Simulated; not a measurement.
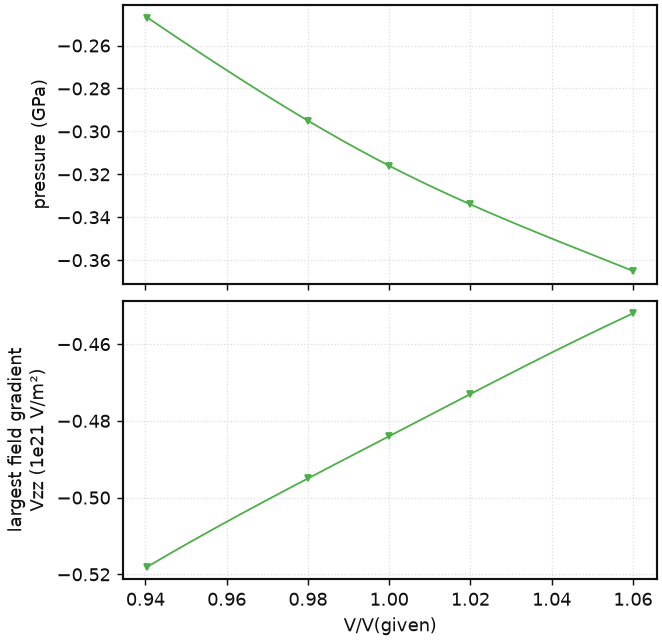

The picture above shows the pressure and largest field gradient Vzz against V/V(given) for Cs, space group I4_1/amd (No. 141).

Starting cell:
```yaml
crystal:
  lattice:
    - [-2.55385, 2.55385, 9.59607]
    - [2.55385, -2.55385, 9.59607]
    - [2.55385, 2.55385, -9.59607]
  atoms:
    - { symbol: Cs, position: [0.25000, 0.75000, 0.50000] }
    - { symbol: Cs, position: [0.50000, 0.50000, 0.00000] }
```

How it was computed, with an electronic-structure code: periodic Kohn-Sham DFT of a crystal at fixed atoms, scaled to the stated factor times the given cell; pressure positive in compression. Level: LDA.

- method: frozen-core PAW
- relativity: scalar
- k mesh: 9×9×9
- occupations: Fermi–Dirac
- smearing width: 0.03 eV
- wave cutoff: 420 eV
- PAW set: soft_2

V(given) is 125.17 Å³/atom.

Q: How does the pressure vary with V/V(given)?

A: It falls from −0.247 GPa at V/V(given) 0.941 to −0.365 GPa at 1.060.

Q: Read off the course of the largest field gradient Vzz.

A: It rises from −0.518 1e21 V/m² at V/V(given) 0.941 to −0.452 1e21 V/m² at 1.060.

Limits of the calculation: PAW files made with PBE; field gradient without spin-orbit coupling on heavy atoms; no gap: field gradients move with the k mesh; no spin-orbit coupling on heavy atoms; the volumes run don't bracket the minimum of the energy, so any equilibrium value is extrapolated; the atomic fractions, and in a volume scan the shape, are frozen while scaling, which makes layered, chain and framework solids too stiff.

Time and hardware: 5 timed runs behind this (inputs of 2 atoms) needed 13 to 30 s of wall time each (median 16 s), on one thread (processor not recorded). Launch command: `dft run input.yaml --threads 1 --pin off --max-ram 2048MiB --backend cpu --events-out ev --progress --plain --runs-dir out`. The program was a development build.
